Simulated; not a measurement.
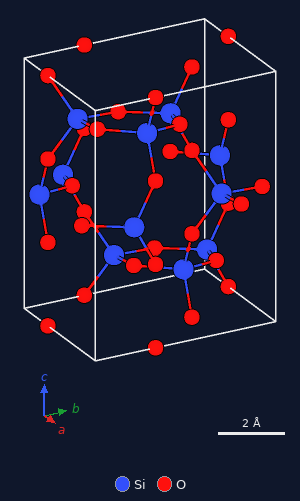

Lattice vibrations of solid SiO$_{2}$, space group R32 (No. 155), at the zone centre. A ball-and-stick model of the conventional cell (3 times the calculation's cell), seen slightly off an axis. Lengths and directions refer to the drawn axes.

Level of theory: DFT LDA, scalar-relativistic, plane waves, PAW. (plane-wave cutoff 420 eV; k-point mesh 6 × 6 × 6; occupations gaussian; smearing width 0.05 eV; no spin polarisation)

Frequencies are those without the non-analytic (LO–TO) term.

Give the spectrum at this point.

The calculation's cell holds 9 atoms, so there are 24 optical modes, in 16 levels. The optical modes span 5A₂ + 8E + 3A₁. No level is unstable.

```tsv
level	symmetry	frequency (cm⁻¹)	activity
1	A₂	40	infrared-active
2	E	147	infrared- and Raman-active
3	E	285	infrared- and Raman-active
4	A₂	319	infrared-active
5	A₁	344	Raman-active
6	E	365	infrared- and Raman-active
7	E	404	infrared- and Raman-active
8	A₂	437	infrared-active
9	A₁	570	Raman-active
10	E	713	infrared- and Raman-active
11	E	809	infrared- and Raman-active
12	A₁	829	Raman-active
13	A₂	1026	infrared-active
14	E	1042	infrared- and Raman-active
15	A₂	1093	infrared-active
16	E	1160	infrared- and Raman-active
```

The displacement patterns (one member of each degenerate set), 6 of the levels:

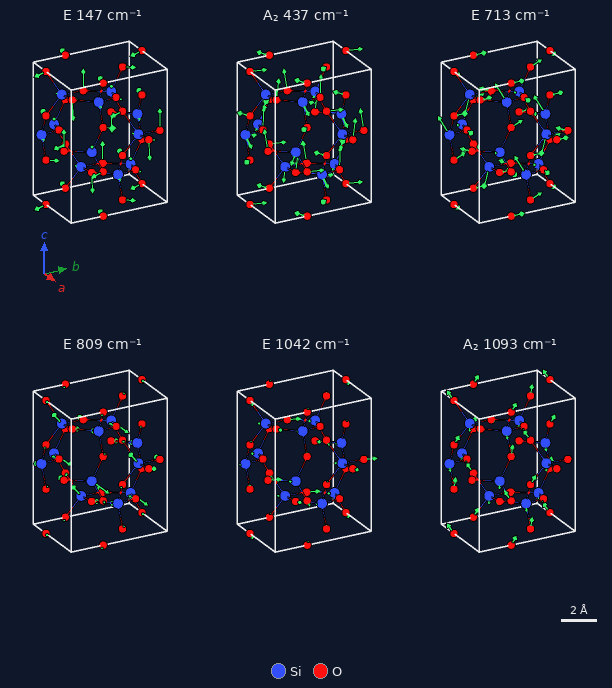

Cost: a run of the LDA phonon calculation behind this needed 2.6 min on 2 threads of Intel Xeon Platinum 8259CL (Skylake/Cascade Lake), with a peak memory of 0.73 GiB. Command: `dft run input.yaml --threads 2 --pin off --max-ram 5120MiB --backend cpu --events-out ev --progress --plain --runs-dir out`. The host was shared, and the program was a development build.
